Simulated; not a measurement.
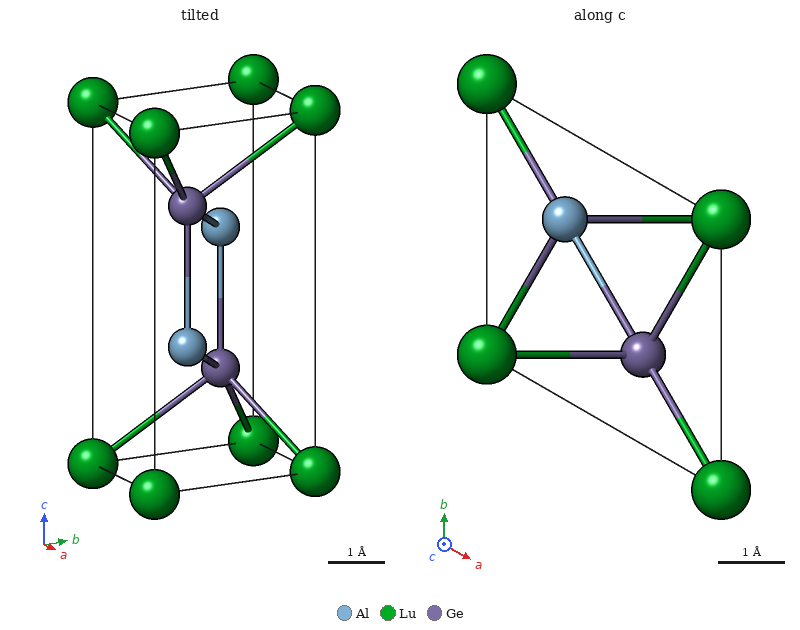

Crystal structure, ball-and-stick style, seen slightly off an axis and along the c axis. Thin lines show the conventional unit cell, with boundary atoms drawn in all their periodic places. Cell: a = 4.129 Å, b = 4.129 Å, c = 6.566 Å, α = 90.00°, β = 90.00°, γ = 120.00°.

The stoichiometry is LuAl2Ge2. It belongs to space group P-3m1 (No. 164) and has a primitive hexagonal lattice. Type of structure: CaAl₂Si₂ type. Counting shared atoms by their share gives 1 Lu, 2 Al, 2 Ge, or 5 atoms. Each Al atom is coordinated by four Ge in a tetrahedral arrangement at about 2.5 to 2.6 Å. Lu is linked to six Ge in an octahedral arrangement at about 2.9 Å. The Ge atoms are each bonded to four Al and three Lu (about 2.5 to 2.6 Å to Al, 2.9 Å to Lu). The bonds build a three-dimensional framework.

Shown is a structure as deposited in the Crystallography Open Database, scaled to 97.8 % of the listed volume, as it stood before any relaxation. It was run through an electronic-structure code as a DFT input.

The run behind this (5 atoms in its input) needed 96 s on one thread (processor not recorded). The program was a development build.
